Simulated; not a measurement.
**Geometry relaxation of Ir₄O (part 3 of 3)**

Ir₄O (slab, 5 atoms in the cell); DFT r2SCAN, scalar-relativistic, plane waves, PAW, no spin polarisation; cutoff 500 eV, 11×11×1 k-mesh, Gaussian smearing of 0.1 eV. The structure derives from an entry of the Crystallography Open Database. The input holds or restrains some coordinates. It belongs to a series of runs on one base structure; here: O put over an Ir atom of a lower plane.

Geometry of the input (Å; fractional positions):
```
2.7183  0.0000  0.0000
0.0000  2.7183  0.0000
0.0000  0.0000  24.7663
Ir 0.5000  0.5000  0.3432
Ir 0.0000  0.0000  0.4208
Ir 0.5000  0.5000  0.4989
Ir 0.0000  0.0000  0.5726
O  0.5000  0.5000  0.6041
```

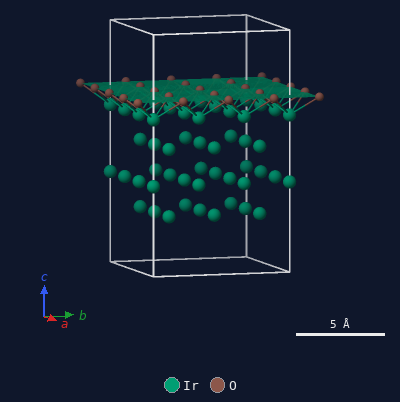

*The geometry at step 4 of the log (polyhedral view of the 3 × 3 repeat of the cell, with the vacuum cut short, seen slightly off an axis; polyhedra are completed across the faces of the cell).*

```
WARN: The output density's exchange-correlation potential varies sharply where the density is thin. Do not read a vacuum level from v_tot or v_xc, or from such a field of the output density. On a cell that repeats whose density bears no net charge and no dipole along the vacuum's axis use v_es (v_loc + v_h of the components); under efield.dipole_correction with no amplitude use v_es + v_field, which holds any external_charges[].barrier, or the levels of the report's work_function block, which leave it out; under a non-zero efield.amplitude the vacuum is tilted and has no level; on a cell that repeats and bears such a dipole with no correction it is tilted too, and efield.dipole_correction with no amplitude gives each side of its ramp a level where efield: is served; in a cell that repeats whose density bears a net charge (total_charge, or a fill off its count) it is curved and has none; of a slab under crystal.periodic whose density bears no net charge use v_es, which has a level on each side, short of where the two are joined; of another it falls or rises all the way out and has none; of a slab beside external_charges read slab_vacuum_level instead, which it has where they leave it neutral. The grid or the basis barely resolves most such structure, and the values can differ between equally converged runs; as a rule a tighter scf.convergence.dr2_threshold does not remove it. Where the density itself ripples (under the LDA too) a higher basis.ecutwfc lessens it. The files hold the spikes' plane waves up to the density's cutoff. Files: v_tot_of_output_density and the like, and their columns of v_z.tsv (output.write_potential); v_xc_of_output_density and the like, and their columns of v_comp_z.tsv (output.write_potential_components). Measured: with its Gaussian average of σ = 0.25 Å subtracted twice, the exchange-correlation potential is over 0.1 eV at 6586 of the grid points where the equally averaged density (valence and model cores) is under 1e-3 e/Å³, and 0.569 eV at the most among them, at an averaged density of 5.1e-9 e/Å³. The input density's (outcome.potential() and, of a run that writes arrays, v_tot and v_xc) is over 0.1 eV, so measured, at 129 points of its own thin density, 0.485 eV at the most. See output.write_potential in the manual, Limitations
SCF converged after 2 iterations
Free energy (F): -48358.499004 eV
Harris-Foulkes:  -48358.499004 eV  (|F-HF|=1.08e-8)
Internal energy: -48358.484841 eV  (E = F + TS)
E sigma→0 (E₀):  -48358.491923 eV
Entropy (-TS):   -0.014163 eV (-2.833 meV/atom)
Fermi energy:    4.081136 eV
Dipole field:    D = -0.052600 V/Å  (p = -0.053195 e·Å, saw-weighted, corrected)
Work function:   Φ+ = 6.9806 eV   Φ− = 5.6779 eV
Levels:          The Fermi level and band energies are counted from a zero that moves with the ramp; work functions are not
--- Per-component energies (eV) ---
  E_band       = -1884.816840
  E_kinetic    = 2661.231600
  E_local      = -128634.228682  (includes V_loc(G=0)·N_el)
  E_nonlocal   = 344.909405
  E_hartree    = 63040.066305
  E_xc         = -1089.762881
  E_vxc        = -1432.164203  (∫ρ·V_xc dr)
  E_paw        = -37157.561416  (= ΣΔE_a)
  E_vpaw       = -994.086238  (= ΣTr[D̂ρ^β])
  E_aug_tail   = 0.000974  (compensation charges beyond the density's cutoff)
  E_vtau       = 89.460700  (kinetic-family band-sum trace: ∫τ·v_τ [+ j·A + Jᵃ·Aᵃ] dr)
  E_efield     = 0.001399  (sawtooth field / dipole correction)
  E_vefield    = -0.070485  (∫n·V_field dr)
  E_ewald      = 52478.157969
  E_core_change = -1.299515  (= ΣΔE_core)
  E_smearing   = -0.014163  (= −TS)
  E_closure    = -0.000000  (closes the sum)
  Σ components = -48358.499004   (vs F -48358.499004, Δ=0.00e0)
--- Forces (eV/Å), atoms counted from 1 ---
  atom   1  Ir     0.00000000     0.00000000     1.34583023
  atom   2  Ir     0.00000000     0.00000000    -1.34523853
  atom   3  Ir     0.00000000     0.00000000    -0.00186498
  atom   4  Ir    -0.00000000     0.00000000    -0.00354723
  atom   5  O     -0.00000000     0.00000000     0.00478179
  max |Σ_I F_I| component: 3.87e-5 eV/Å
--- Band table (eV; the first three rows and the last of 21) ---
  k-point 0: bands = ["-91.3079", "-90.9009", "-90.7965", "-90.0043", "-47.5780", "-47.4271", "-47.4271", "-47.2439", "-46.9518", "-46.9518", "-46.9378", "-46.7945", "-46.7945", "-46.1429", "-46.0709", "-46.0709", "-16.5275", "-6.5072", "-4.5404", "-3.9970", "-3.3451", "-3.0732", "-2.4111", "-1.1461", "-0.4038", "-0.4038", "-0.1505", "0.8532", "0.8532", "1.0474", "1.7903", "2.3261", "2.3261", "2.3508", "2.7650", "3.1618", "3.4648", "4.2625", "4.2625", "4.2730", "5.0169", "5.1165", "5.4878", "5.4878", "9.7580"]
  k-point 1: bands = ["-91.3058", "-90.8987", "-90.7948", "-90.0024", "-47.5735", "-47.4643", "-47.4228", "-47.2436", "-47.0009", "-46.9471", "-46.9224", "-46.8273", "-46.7938", "-46.1401", "-46.1044", "-46.0686", "-16.4648", "-6.2886", "-4.3834", "-3.8272", "-3.1853", "-2.8876", "-2.2788", "-1.1191", "-0.5603", "-0.3642", "0.0390", "0.4762", "0.7730", "1.0925", "1.4532", "2.0001", "2.3307", "2.7810", "2.9148", "3.0901", "3.4769", "3.5836", "3.7192", "4.7059", "4.8668", "4.8917", "5.4680", "6.5450", "9.9672"]
  k-point 2: bands = ["-91.3002", "-90.8928", "-90.7905", "-89.9973", "-47.6040", "-47.5175", "-47.4114", "-47.2565", "-47.0832", "-46.9404", "-46.9344", "-46.8932", "-46.7922", "-46.1953", "-46.1315", "-46.0624", "-16.2957", "-5.7056", "-4.0964", "-3.4797", "-2.6812", "-2.5782", "-1.7730", "-1.0246", "-0.5962", "-0.3499", "0.1431", "0.3756", "0.4600", "0.6217", "1.4935", "1.5684", "2.2689", "2.5439", "2.7987", "2.8640", "2.9069", "3.4415", "3.8429", "4.4636", "5.1753", "5.2459", "5.2871", "7.9946", "10.5041"]
  k-point 20: bands = ["-91.2584", "-90.8497", "-90.7528", "-89.9569", "-47.8312", "-47.8302", "-47.3829", "-47.3633", "-47.3214", "-47.1612", "-47.1482", "-47.1152", "-46.9879", "-46.4455", "-46.4450", "-46.1012", "-15.4587", "-3.7238", "-3.5603", "-3.4859", "-3.3026", "-2.7011", "-2.3808", "-2.2640", "-1.7108", "-0.7383", "-0.6623", "1.6107", "1.7776", "2.5355", "2.5375", "3.8648", "4.1251", "4.6401", "4.7732", "4.9158", "4.9532", "5.3776", "5.5132", "6.1196", "8.0567", "9.1481", "10.9482", "12.0653", "12.3108"]
--- Relaxed structure (6 steps of the walk, 6 accepted, 0 SCFs on fresh bases) ---
  F+E_penalty+E_count = -48358.49900408 eV   max|allowed force component| = 4.791e-3 eV/Å
  atoms:
    - { symbol: Ir, position: [0.5, 0.5, 0.3432076991] }
    - { symbol: Ir, position: [0.0, 0.0, 0.4208176488] }
    - { symbol: Ir, position: [0.5, 0.5, 0.49945327155800057] }
    - { symbol: Ir, position: [-3.98537056638065e-35, 0.0, 0.5755791219055713] }
    - { symbol: O, position: [0.5, 0.5, 0.6215328857322329] }
```

Trajectory as extended XYZ (Å, eV, eV/Å), 6 frames, from step=1 to step=6
```
5
Lattice="2.7183 0.0000 0.0000 0.0000 2.7183 0.0000 0.0000 0.0000 24.7663" Properties=species:S:1:pos:R:3:forces:R:3 step=1 energy=-48357.57169
Ir    1.3591    1.3591    8.5000    0.0000   0.0000   1.3024
Ir    0.0000    0.0000   10.4221    0.0000   0.0000  -1.3828
Ir    1.3591    1.3591   12.3569    0.0000   0.0000  -2.4859
Ir    0.0000    0.0000   14.1807    0.0000   0.0000  -1.5512
O     1.3591    1.3591   14.9607    0.0000   0.0000   4.1180
5
Lattice="2.7183 0.0000 0.0000 0.0000 2.7183 0.0000 0.0000 0.0000 24.7663" Properties=species:S:1:pos:R:3:forces:R:3 step=2 energy=-48358.23640
Ir    1.3591    1.3591    8.5000    0.0000   0.0000   1.0141
Ir    0.0000    0.0000   10.4221    0.0000   0.0000  -2.3184
Ir    1.3591    1.3591   12.2369    0.0000   0.0000   1.1072
Ir    0.0000    0.0000   14.1976    0.0000   0.0000  -1.7922
O     1.3591    1.3591   15.1552    0.0000   0.0000   1.9889
5
Lattice="2.7183 0.0000 0.0000 0.0000 2.7183 0.0000 0.0000 0.0000 24.7663" Properties=species:S:1:pos:R:3:forces:R:3 step=3 energy=-48358.46490
Ir    1.3591    1.3591    8.5000    0.0000   0.0000   1.1712
Ir    0.0000    0.0000   10.4221    0.0000   0.0000  -1.8991
Ir    1.3591    1.3591   12.2930    0.0000   0.0000   1.0270
Ir    0.0000    0.0000   14.2275    0.0000   0.0000  -0.2706
O     1.3591    1.3591   15.3552    0.0000   0.0000  -0.0320
5
Lattice="2.7183 0.0000 0.0000 0.0000 2.7183 0.0000 0.0000 0.0000 24.7663" Properties=species:S:1:pos:R:3:forces:R:3 step=4 energy=-48358.49735
Ir    1.3591    1.3591    8.5000    0.0000   0.0000   1.3432
Ir    0.0000    0.0000   10.4221    0.0000   0.0000  -1.3075
Ir    1.3591    1.3591   12.3683    0.0000   0.0000   0.1580
Ir    0.0000    0.0000   14.2706    0.0000   0.0000  -0.1497
O     1.3591    1.3591   15.4088    0.0000   0.0000  -0.0457
5
Lattice="2.7183 0.0000 0.0000 0.0000 2.7183 0.0000 0.0000 0.0000 24.7663" Properties=species:S:1:pos:R:3:forces:R:3 step=5 energy=-48358.49861
Ir    1.3591    1.3591    8.5000    0.0000   0.0000   1.3435
Ir    0.0000    0.0000   10.4221    0.0000   0.0000  -1.3779
Ir    1.3591    1.3591   12.3685    0.0000   0.0000  -0.0548
Ir    0.0000    0.0000   14.2461    0.0000   0.0000   0.1097
O     1.3591    1.3591   15.3879    0.0000   0.0000  -0.0200
5
Lattice="2.7183 0.0000 0.0000 0.0000 2.7183 0.0000 0.0000 0.0000 24.7663" Properties=species:S:1:pos:R:3:forces:R:3 step=6 energy=-48358.49900
Ir    1.3591    1.3591    8.5000    0.0000   0.0000   1.3459
Ir    0.0000    0.0000   10.4221    0.0000   0.0000  -1.3453
Ir    1.3591    1.3591   12.3696    0.0000   0.0000  -0.0020
Ir    0.0000    0.0000   14.2550    0.0000   0.0000  -0.0036
O     1.3591    1.3591   15.3931    0.0000   0.0000   0.0048
```

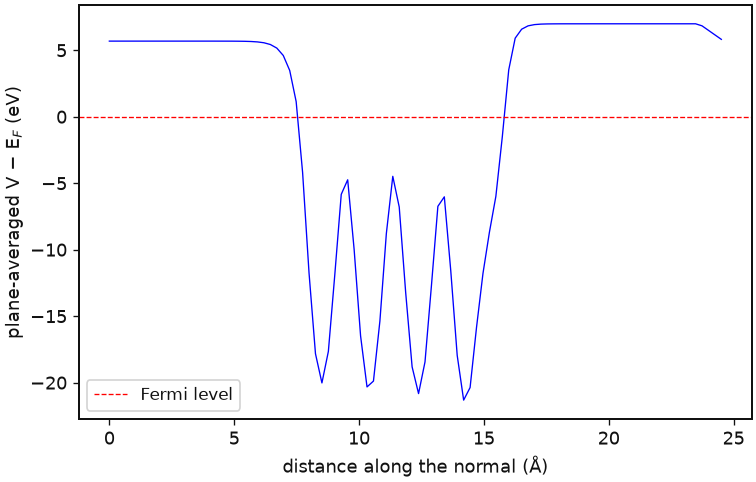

*Plane average of the electrostatic potential energy of an electron across the cell, from the Fermi level.*

The vacuum level lies 6.98 eV above the Fermi level on the upper side and 5.68 eV on the lower.

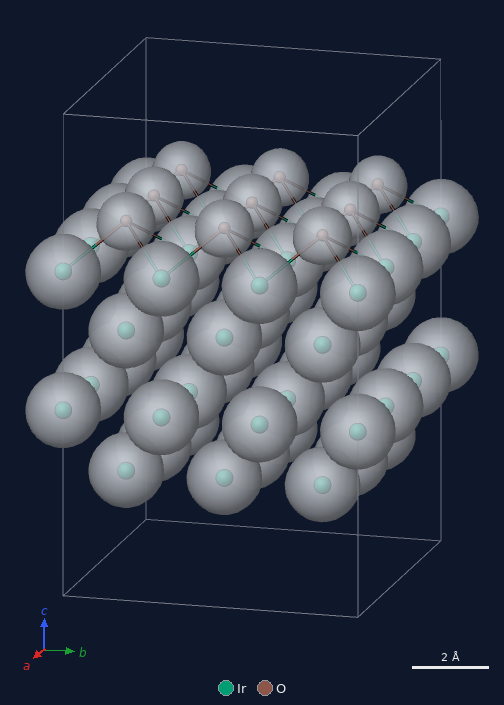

*Isosurface of the valence charge density (pseudo) at 0.8 e/Å³ (grey), seen slightly off an axis. Sticks mark near contacts.*

At this value the density breaks into separate islands; it holds about 75 % of the electrons treated as valence (semicore included). It is pinched off along the Ir–O (2.23 Å) contacts. On the grid the lowest density along these lines, outside the cores, is 0.55 e/Å³ (Ir–O, 2.23 Å). The fields are those of the smooth PAW valence density.

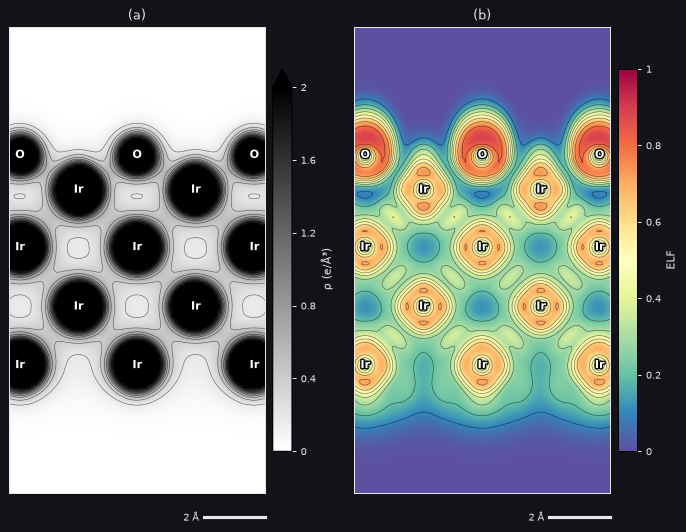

*(a) valence charge density (pseudo); (b) ELF on the (110) plane of the calculation cell, a cut from vacuum to vacuum.*

Atoms in the plane: Ir and O. Ir–O (2.23 Å): the density is about 0.58 e/Å³ at the midpoint; the ELF peaks at about 0.80 in the valence shell of O, 0.6 Å from its nucleus, and drops to about 0.20 between the two atoms; no shared pair; the contact is polar. The density dies away to nearly zero in the vacuum. The strong features right at Ir lie inside the PAW spheres (semicore, d or f shells) and say nothing about bonding.

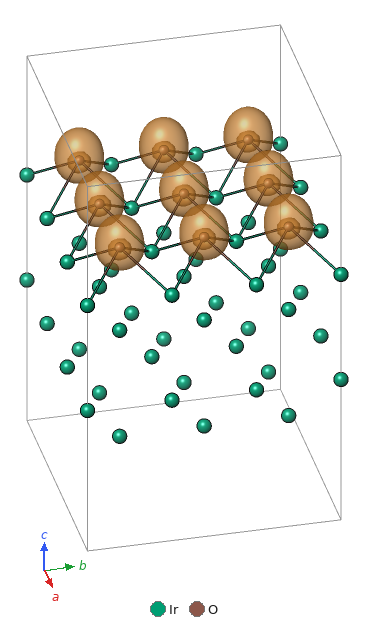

*Isosurface of the electron localisation function at 0.7 (orange), seen at an oblique angle. Core shells and regions of very low density are left out. Sticks mark near contacts.*

Along the contacts the grid gives the following. Ir–O (2.23 Å): the ELF peaks at about 0.80 in the valence shell of O, 0.6 Å from its nucleus, and drops to about 0.20 between the two atoms; a polar contact without a shared pair, in a metal.

Run time: the r2SCAN relaxation behind this (5 atoms in its input) took 2.4 min (wall time) on 2 threads of Intel Xeon Platinum 8259CL (Skylake/Cascade Lake), with a peak memory of 0.87 GiB. Launch command: `dft run input.yaml --threads 2 --pin off --max-ram 5120MiB --backend cpu --events-out ev --progress --plain --runs-dir out`. The host was shared with other jobs. The program was a development build.
